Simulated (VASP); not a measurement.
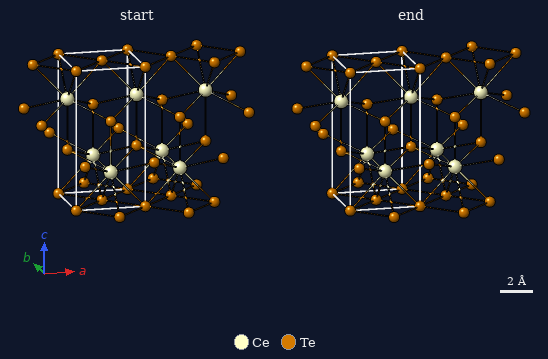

The structure of a crystal of CeTe₂ (set up in P4/nmm) before (left) and after (right) a relaxation, at one scale.

Style: ball-and-stick. Shown: the cell of the calculation, repeated 2 × 1 × 1 with one cell outlined, slightly off an axis.

The run lets cell and atoms move.

The calculation used VASP 6.6.1, Kohn-Sham DFT of a periodic cell, BLYP with D4, VASP PAW PBE potentials, recommended.

Input file:
```
PREC = Accurate
ENCUT = 600
EDIFF = 1E-6
ISMEAR = -1
SIGMA = 0.05
LREAL = False
LASPH = True
NELM = 150
ALGO = Normal
ISIF = 3
LWAVE = False
LCHARG = False
ISPIN = 2
MAGMOM = 1 1 0 0 0 0
LORBIT = 11
LMAXMIX = 6
GGA = B5
ALDAX = 1.0
AGGAX = 1.0
AGGAC = 1.0
ALDAC = 0.0
IVDW = 13
VDW_S6 = 1.0
VDW_S8 = 2.34076671
VDW_A1 = 0.44488865
VDW_A2 = 4.0933009
IBRION = 2
NSW = 60
EDIFFG = -0.01
```

Run as
```bash
cat potpaw_PBE.64/Ce/POTCAR potpaw_PBE.64/Te/POTCAR > POTCAR
mpirun -np 1 vasp_std > vasp.out
```

What changed between the two?

Answer. The run was cut off at its time limit before it had confirmed the relaxation, so the last structure need not be the relaxed one. The largest moves relative to the cell, 0.091 Å, are those of Ce atoms. Largest moves by element: Ce 0.091 Å, Te 0.054 Å. The volume changes by +0.8 %, with a = b 4.520 → 4.564 Å (+1.0 %), c 9.120 → 9.014 Å (−1.2 %). Among the contacts that change: Ce–Te 3.329 → 3.253 Å, Ce–Te 3.276 → 3.337 Å, Te–Te 3.196 → 3.227 Å, Ce–Te 3.364 → 3.348 Å. Among the angles between lasting bonds that change: Ce–Te–Ce 143.7° → 149.1°, Ce–Te–Ce 108.2° → 105.4°. The space group stays P4/nmm (No. 129). Over 2 geometry steps the energy falls by 13.8 meV per atom. Largest force component: 0.6 eV/Å at the start, 0.15 eV/Å at the end. Pressure: 0.09 GPa at the start and −0.48 GPa at the end.

Time and hardware: the BLYP+D4 cell relaxation behind this (6 atoms in its input) was stopped at its time limit after 56 min of wall time on one MPI rank of Intel Xeon Platinum 8375C (Ice Lake). The host was shared with other jobs.
